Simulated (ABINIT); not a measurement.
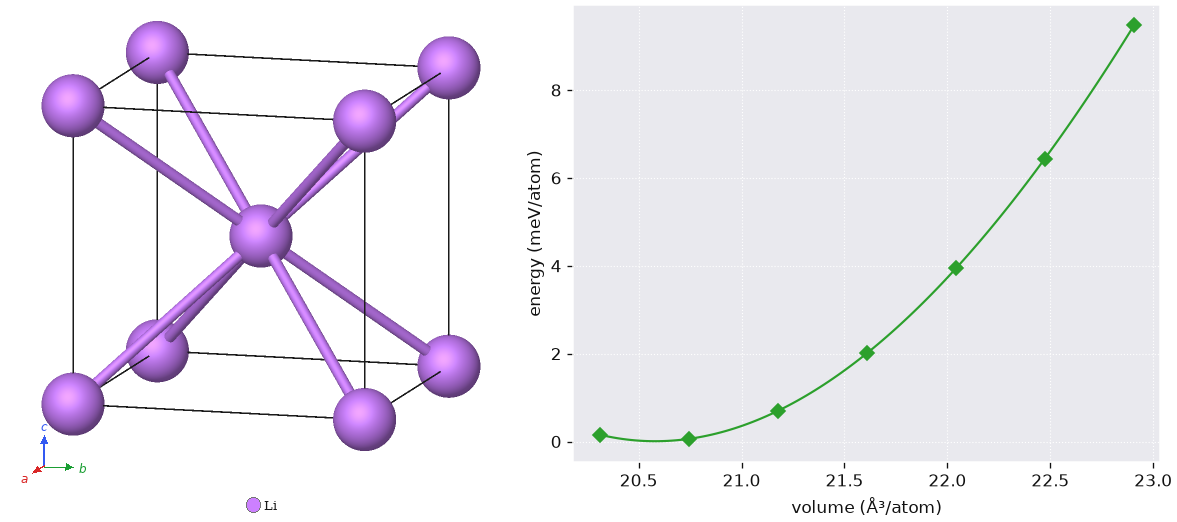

The picture above shows the energy against volume for Li, space group Im-3m (No. 229). The conventional cell is drawn beside the plot.

The given structure:
```yaml
crystal:
  lattice:
    - [-1.75465, 1.75465, 1.75465]
    - [1.75465, -1.75465, 1.75465]
    - [1.75465, 1.75465, -1.75465]
  atoms:
    - { symbol: Li, position: [0.00000, 0.00000, 0.00000] }
```

Computed with ABINIT 10.8.3: plane-wave DFT, no spin polarisation; energies at scaled volumes of the given cell, shape and fractions fixed, counted from the fit's minimum, third-order Birch-Murnaghan fit. Level: WC.

k mesh 11×11×11; occupations Fermi–Dirac; smearing width 0.05 eV; potentials JTH PAW PBE v2.0; wave cutoff 408.2 eV; program settings ecut fine grid 816.342 eV.

This calculation gives: equilibrium volume 20.58 Å³/atom and bulk modulus 13.3 GPa.

Now the level changes from WC to RPBE. Predict the effect.

The equilibrium volume rises from 20.58 to 21.09 Å³/atom (+2.5 %) and the bulk modulus hardly changes (13.3 and 13.5 GPa).

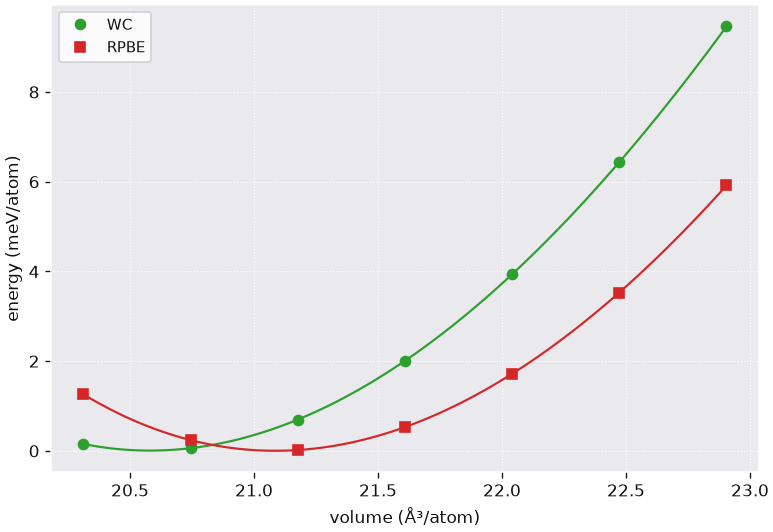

The two results together.

For both, limits of the calculation: pressures at fixed basis lie under the slope of the energies.

V0 and the bulk modulus come from third-order Birch–Murnaghan fits.

Wall times: RPBE equation of state, 18 s on one thread of Arm Neoverse V2; WC equation of state, 22 s on one thread of Arm Neoverse V1. Launch command: `abinit run.abi > log 2>&1`. The times give a sense of scale, and aren't a controlled comparison. The hosts were shared, so the times are rough.
